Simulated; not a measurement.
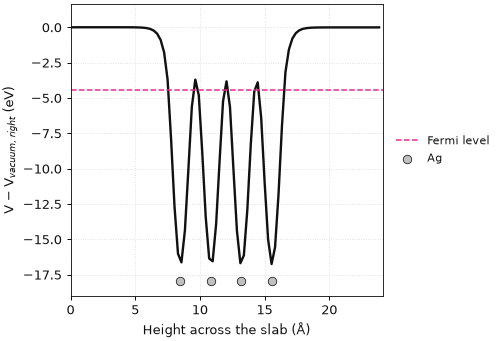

Describe the figure.

Plane-averaged electrostatic potential energy of an electron across the slab; circles at the bottom mark the heights of the atoms (positions after relaxation). System: a (001) slab cut from Ag (P6_3/mmc), 4 atoms in the cell. Computed with an electronic-structure code: DFT r2SCAN, scalar-relativistic, plane waves, PAW, no spin polarisation, 12×12×1 k mesh.

The work function is 4.45 eV, the same on both faces. The two vacuum levels agree, so the slab has no net dipole along its normal. The outermost atoms are 7.1 Å apart, which leaves 17.1 Å of vacuum in a cell 24.1 Å high.

A run of the r2SCAN relaxation behind this took 65 s (wall time) on 2 threads of Intel Xeon Platinum 8488C (Sapphire Rapids). Shared host; development build.
